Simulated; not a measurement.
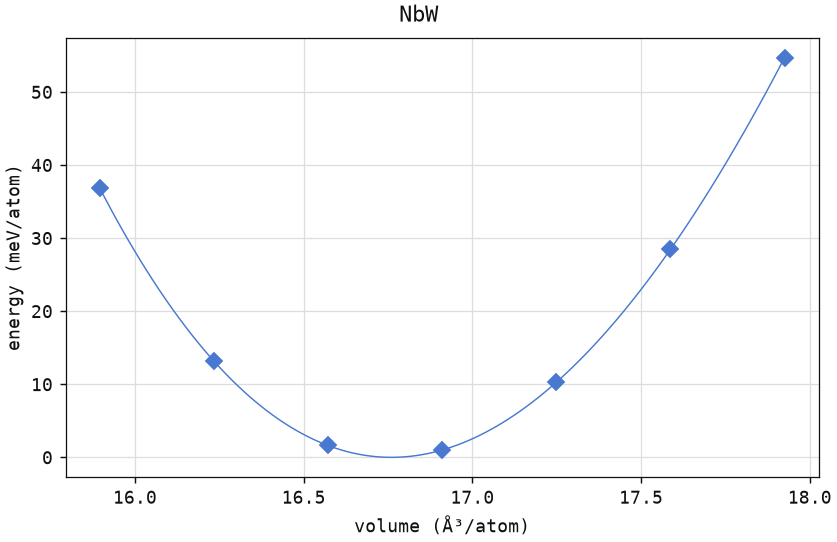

The figure shows the energy against volume for NbW, space group Cmmm (No. 65).

The given structure:
```
W Nb
1.0
     1.61743   -2.27363    0.00000
     1.61743    2.27363    0.00000
     0.00000    0.00000    4.59849
W Nb
1 1
Direct
  0.50000 0.50000 0.50000
  0.00000 0.00000 0.00000
```

Calculation: plane-wave DFT, no spin polarisation; energies at scaled volumes of the given cell, shape and fractions fixed, counted from the fit's minimum, third-order Birch-Murnaghan fit. Level: r2SCAN.

| setting | value |
| --- | --- |
| k mesh | 10×10×6 |
| occupations | Fermi–Dirac |
| smearing width | 0.05 eV |
| potentials | built-in PAW |
| wave cutoff | 500 eV |
| density cutoff | 2000 eV |

This calculation gives: equilibrium volume 16.76 Å³/atom and bulk modulus 242 GPa.

Now the level changes from r2SCAN to PBEsol. The second calculation uses wave cutoff 420.0 eV. How do these quantities change?

The equilibrium volume falls from 16.76 to 16.43 Å³/atom (−2.0 %) and the bulk modulus rises from 242 to 250 GPa (+3.3 %).

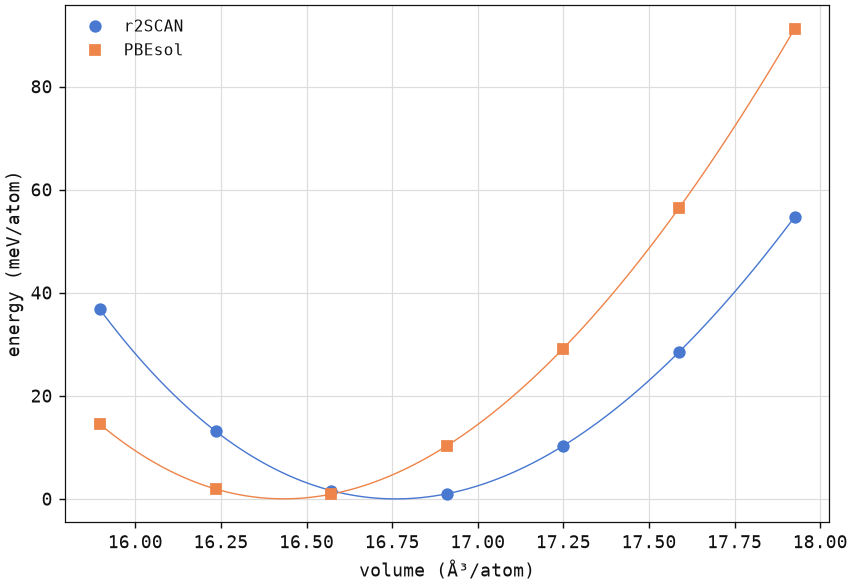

The two results together.

For both, limits of the calculation: the atomic fractions, and in a volume scan the shape, are frozen while scaling, which makes layered, chain and framework solids too stiff.

V0 and the bulk modulus come from third-order Birch–Murnaghan fits.

Wall time of the runs with 2 atoms in the input: PBEsol single point (7 runs), 3.4 to 4.8 s each; r2SCAN single point (7 runs), 5.8 to 9.1 s each; PBEsol equation of state, 28 s; r2SCAN equation of state, 52 s. They ran on one thread of Intel Xeon at 2.3 GHz. Each time covers all that its run computed. The hosts were shared, so the times are rough. The program was a development build.
